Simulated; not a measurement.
Geometry relaxation of C13H (part 5 of 5)

The same run, continued: C13H (slab, 14 atoms in the cell); DFT PBEsol, scalar-relativistic, plane waves, PAW, spin-polarised; cutoff 420 eV, 11×8×1 k-mesh, Gaussian smearing of 0.05 eV, collinear spins. The structure derives from an entry of the Crystallography Open Database. The input holds or restrains some coordinates. It belongs to a series of runs on one base structure; here: CH put at a top C site.

Geometry of the input (Å; fractional positions):
```
2.5129  0.0000  0.0000
0.0000  3.5538  0.0000
0.0000  0.0000  26.3823
C  0.5000  0.0000  0.3222
C  0.0000  0.2500  0.3222
C  0.0000  0.5000  0.3698
C  0.5000  0.7500  0.3698
C  0.5000  0.0000  0.4174
C  0.0000  0.2500  0.4174
C  0.0000  0.5012  0.4649
C  0.5000  0.7488  0.4649
C  0.5000  0.0098  0.5137
C  0.0000  0.2402  0.5137
C  0.0000  0.5296  0.5537
C  0.5000  0.7204  0.5537
C  0.0000  0.5296  0.6113
H  0.0000  0.5296  0.6530
```

Trajectory as extended XYZ, continued:
```
14
Lattice="2.5129 0.0000 0.0000 0.0000 3.5538 0.0000 0.0000 0.0000 26.3823" Properties=species:S:1:pos:R:3:forces:R:3 step=10 energy=-3213.64875
C     1.2565    0.0000    8.5000    0.0000   4.0481   1.0391
C     0.0000    0.8885    8.5000    0.0000  -4.0497   1.0809
C     0.0000    1.7769    9.7565    0.0000   0.8859  -1.0498
C     1.2565    2.6654    9.7565    0.0000  -0.9101  -1.1267
C     1.2565    0.0000   11.0129    0.0000   0.4773   0.0058
C     0.0000    0.8885   11.0129    0.0000  -0.2888  -0.0784
C     0.0000    1.7821   12.2717    0.0000  -0.0071  -0.0719
C     1.2565    2.6652   12.2579    0.0000   0.0159   0.1767
C     1.2565    0.0238   13.5514    0.0000   0.1240  -0.2180
C     0.0000    0.8935   13.5170    0.0000   0.1197   0.0251
C     0.0000    1.8374   14.8071    0.0000  -0.3849   0.1884
C     1.2565    2.6222   14.6819    0.0000   0.5606   0.1382
C     0.0000    1.0253   16.0438    0.0000  -0.6007  -0.9395
H     0.0000    1.7018   16.8922    0.0000   0.0099   0.8301
14
Lattice="2.5129 0.0000 0.0000 0.0000 3.5538 0.0000 0.0000 0.0000 26.3823" Properties=species:S:1:pos:R:3:forces:R:3 step=11 energy=-3213.80473
C     1.2565    0.0000    8.5000    0.0000   4.0487   1.0410
C     0.0000    0.8885    8.5000    0.0000  -4.0463   1.0743
C     0.0000    1.7769    9.7565    0.0000   0.8857  -1.0617
C     1.2565    2.6654    9.7565    0.0000  -0.9209  -1.0958
C     1.2565    0.0000   11.0129    0.0000   0.5432   0.0613
C     0.0000    0.8885   11.0129    0.0000  -0.2001  -0.1206
C     0.0000    1.7888   12.2677    0.0000   0.0278   0.0527
C     1.2565    2.6716   12.2642    0.0000   0.0867   0.0131
C     1.2565    0.0405   13.5527    0.0000  -0.2242  -0.2747
C     0.0000    0.9097   13.5118    0.0000   0.0945   0.2081
C     0.0000    1.8442   14.8145    0.0000  -0.6506   0.1968
C     1.2565    2.6488   14.7089    0.0000   0.8077   0.1887
C     0.0000    0.9260   15.9872    0.0000   0.0349  -0.3803
H     0.0000    1.5101   16.9310    0.0000  -0.4872   0.0959
14
Lattice="2.5129 0.0000 0.0000 0.0000 3.5538 0.0000 0.0000 0.0000 26.3823" Properties=species:S:1:pos:R:3:forces:R:3 step=13 energy=-3214.01274
C     1.2565    0.0000    8.5000    0.0000   4.0406   1.0438
C     0.0000    0.8885    8.5000    0.0000  -4.0404   1.0636
C     0.0000    1.7769    9.7565    0.0000   0.9026  -1.0464
C     1.2565    2.6654    9.7565    0.0000  -0.9303  -1.0693
C     1.2565    0.0000   11.0129    0.0000   0.4869   0.0879
C     0.0000    0.8885   11.0129    0.0000  -0.2424  -0.0636
C     0.0000    1.7853   12.2701    0.0000   0.0443  -0.0493
C     1.2565    2.6692   12.2667    0.0000   0.0882   0.1656
C     1.2565    0.0254   13.5527    0.0000   0.0602  -0.3281
C     0.0000    0.9096   13.5157    0.0000  -0.0308   0.1284
C     0.0000    1.8208   14.8283    0.0000  -0.2205  -0.0522
C     1.2565    2.6816   14.7619    0.0000   0.7221   0.1197
C     0.0000    0.8078   15.8909    0.0000  -0.4749   0.8612
H     0.0000    1.1174   16.9780    0.0000  -0.4055  -0.8611
14
Lattice="2.5129 0.0000 0.0000 0.0000 3.5538 0.0000 0.0000 0.0000 26.3823" Properties=species:S:1:pos:R:3:forces:R:3 step=14 energy=-3214.14186
C     1.2565    0.0000    8.5000    0.0000   4.0434   1.0454
C     0.0000    0.8885    8.5000    0.0000  -4.0345   1.0495
C     0.0000    1.7769    9.7565    0.0000   0.9073  -1.0413
C     1.2565    2.6654    9.7565    0.0000  -0.9531  -1.0260
C     1.2565    0.0000   11.0129    0.0000   0.6133   0.1163
C     0.0000    0.8885   11.0129    0.0000  -0.0802  -0.0289
C     0.0000    1.7953   12.2714    0.0000   0.0256  -0.0927
C     1.2565    2.6810   12.2734    0.0000  -0.1135   0.0153
C     1.2565    0.0382   13.5430    0.0000  -0.2193  -0.0284
C     0.0000    0.9231   13.5123    0.0000  -0.0033   0.4123
C     0.0000    1.8010   14.8537    0.0000  -0.3807  -0.4127
C     1.2565    2.7182   14.7973    0.0000   0.3180   0.5728
C     0.0000    0.6685   15.8533    0.0000   0.2711  -0.0346
H     0.0000    0.9217   16.9463    0.0000  -0.3956  -0.5479
14
Lattice="2.5129 0.0000 0.0000 0.0000 3.5538 0.0000 0.0000 0.0000 26.3823" Properties=species:S:1:pos:R:3:forces:R:3 step=15 energy=-3214.22065
C     1.2565    0.0000    8.5000    0.0000   4.0434   1.0460
C     0.0000    0.8885    8.5000    0.0000  -4.0325   1.0521
C     0.0000    1.7769    9.7565    0.0000   0.9201  -1.0392
C     1.2565    2.6654    9.7565    0.0000  -0.9586  -0.9912
C     1.2565    0.0000   11.0129    0.0000   0.5099   0.2719
C     0.0000    0.8885   11.0129    0.0000  -0.1428   0.0684
C     0.0000    1.7918   12.2737    0.0000  -0.0926   0.0639
C     1.2565    2.6739   12.2831    0.0000   0.1654  -0.0346
C     1.2565    0.0307   13.5563    0.0000  -0.3408  -0.3405
C     0.0000    0.9214   13.5297    0.0000   0.1063  -0.5151
C     0.0000    1.7734   14.8446    0.0000  -0.1298  -0.2063
C     1.2565    2.7461   14.8515    0.0000   0.2175  -0.0346
C     0.0000    0.5813   15.7506    0.0000   0.1220   1.0547
H     0.0000    0.7466   16.8553    0.0000  -0.3871  -0.3955
14
Lattice="2.5129 0.0000 0.0000 0.0000 3.5538 0.0000 0.0000 0.0000 26.3823" Properties=species:S:1:pos:R:3:forces:R:3 step=16 energy=-3214.24659
C     1.2565    0.0000    8.5000    0.0000   4.0422   1.0426
C     0.0000    0.8885    8.5000    0.0000  -4.0364   1.0472
C     0.0000    1.7769    9.7565    0.0000   0.8948  -1.1032
C     1.2565    2.6654    9.7565    0.0000  -0.9168  -1.0461
C     1.2565    0.0000   11.0129    0.0000   0.2689  -0.0558
C     0.0000    0.8885   11.0129    0.0000  -0.5218  -0.3833
C     0.0000    1.7686   12.2514    0.0000   0.1873   0.1931
C     1.2565    2.6523   12.2631    0.0000  -0.0963  -0.0835
C     1.2565   -0.0210   13.5127    0.0000   0.3257   0.3364
C     0.0000    0.8808   13.4847    0.0000   0.0113   0.2929
C     0.0000    1.7156   14.8170    0.0000  -0.2224   0.1784
C     1.2565    2.7159   14.8391    0.0000  -0.0922  -0.2388
C     0.0000    0.4960   15.7308    0.0000   0.2078   0.4852
H     0.0000    0.5538   16.8508    0.0000  -0.0412  -0.6604
14
Lattice="2.5129 0.0000 0.0000 0.0000 3.5538 0.0000 0.0000 0.0000 26.3823" Properties=species:S:1:pos:R:3:forces:R:3 step=18 energy=-3214.26591
C     1.2565    0.0000    8.5000    0.0000   4.0410   1.0451
C     0.0000    0.8885    8.5000    0.0000  -4.0357   1.0486
C     0.0000    1.7769    9.7565    0.0000   0.9116  -1.0584
C     1.2565    2.6654    9.7565    0.0000  -0.9346  -1.0248
C     1.2565    0.0000   11.0129    0.0000   0.3561   0.0882
C     0.0000    0.8885   11.0129    0.0000  -0.3463  -0.1055
C     0.0000    1.7781   12.2657    0.0000   0.0218  -0.0127
C     1.2565    2.6611   12.2717    0.0000  -0.0067  -0.0006
C     1.2565   -0.0031   13.5317    0.0000   0.0061   0.0462
C     0.0000    0.8940   13.5070    0.0000  -0.0102  -0.0386
C     0.0000    1.7279   14.8341    0.0000  -0.0396   0.0389
C     1.2565    2.7190   14.8413    0.0000   0.0244  -0.0369
C     0.0000    0.5230   15.7471    0.0000   0.0138   0.0331
H     0.0000    0.5692   16.8457    0.0000  -0.0017  -0.0232
14
Lattice="2.5129 0.0000 0.0000 0.0000 3.5538 0.0000 0.0000 0.0000 26.3823" Properties=species:S:1:pos:R:3:forces:R:3 step=19 energy=-3214.26599
C     1.2565    0.0000    8.5000    0.0000   4.0412   1.0452
C     0.0000    0.8885    8.5000    0.0000  -4.0355   1.0486
C     0.0000    1.7769    9.7565    0.0000   0.9106  -1.0599
C     1.2565    2.6654    9.7565    0.0000  -0.9356  -1.0236
C     1.2565    0.0000   11.0129    0.0000   0.3633   0.0978
C     0.0000    0.8885   11.0129    0.0000  -0.3389  -0.1101
C     0.0000    1.7789   12.2654    0.0000  -0.0054   0.0052
C     1.2565    2.6614   12.2720    0.0000  -0.0004  -0.0023
C     1.2565   -0.0028   13.5332    0.0000  -0.0041  -0.0215
C     0.0000    0.8938   13.5062    0.0000   0.0026   0.0284
C     0.0000    1.7270   14.8360    0.0000   0.0154  -0.0168
C     1.2565    2.7194   14.8410    0.0000  -0.0065   0.0057
C     0.0000    0.5243   15.7488    0.0000  -0.0120  -0.0017
H     0.0000    0.5677   16.8464    0.0000   0.0054   0.0049
```

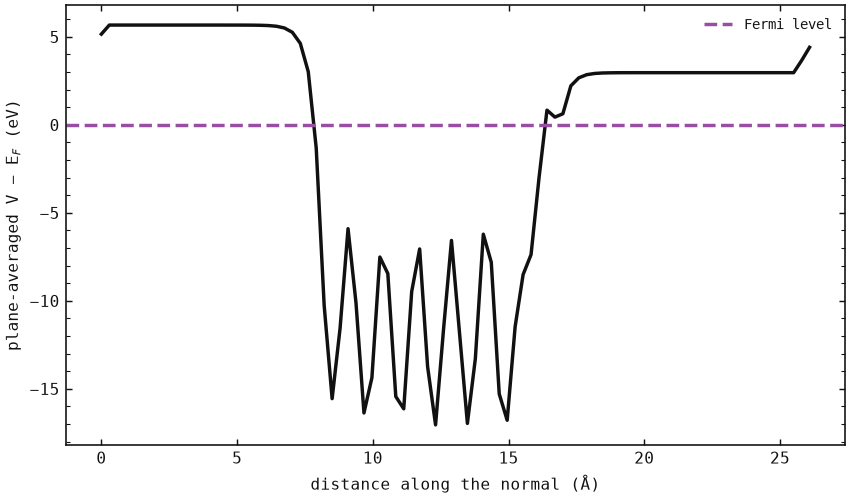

Plane average of the electrostatic potential energy of an electron across the cell, from the Fermi level. The vacuum level lies 2.96 eV above the Fermi level on the upper side and 5.67 eV on the lower.

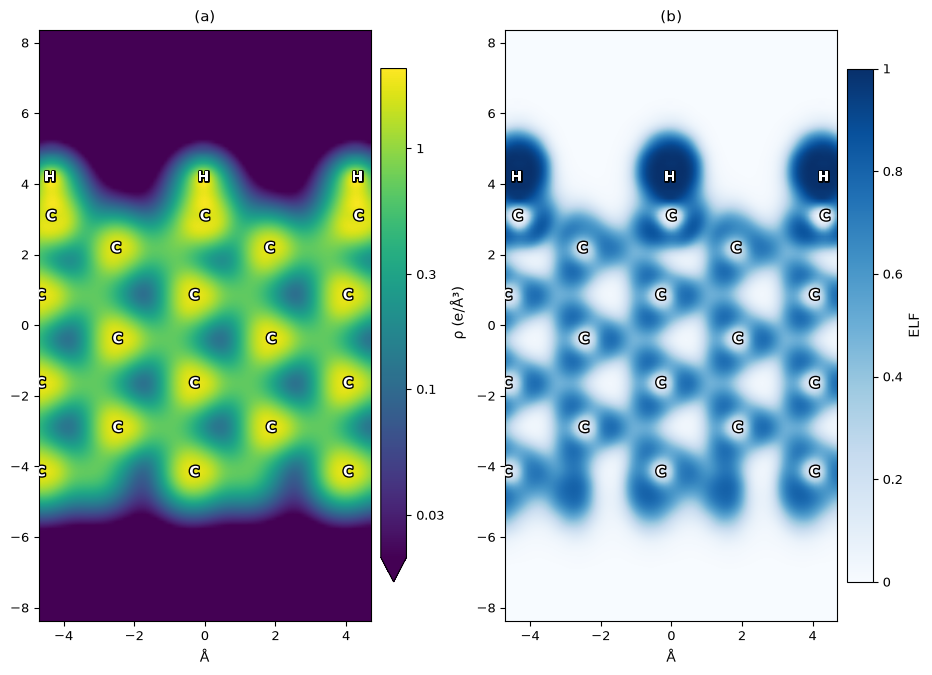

(a) valence charge density (pseudo); (b) electron localisation function on the (110) plane of the calculation cell, a cut from vacuum to vacuum. The plane passes through C and H nuclei. The density dies away to nearly zero in the vacuum. The plotted fields are those of the smooth pseudo-waves, so they aren't physical inside the PAW spheres.

Results in brief:

| quantity | value |
| --- | --- |
| outcome | converged under the restraints of the input |
| electrons treated | 53 |
| free energy | −3214.2660 eV |
| work function, top face | 2.96 eV |
| work function, bottom face | 5.67 eV |
| Fermi energy | 1.483 eV |
| gap on the k-point mesh | none (metallic) |
| net moment of the cell | 0.03 μB |
| integrated absolute moment | 1.31 μB |
| final volume | 235.61 Å³ |
| work function (upper face) | 2.96 eV |
| largest force (length of the vector) at the end, held atoms and coordinates included | 4.174 eV/Å |
| hardware | 1 thread of an x86-64 CPU, shared host |
| wall time | 16 min |
| peak memory | 0.88 GiB |

Remarks:

Warnings of the run: the exchange-correlation potential is rough where the density is thin.
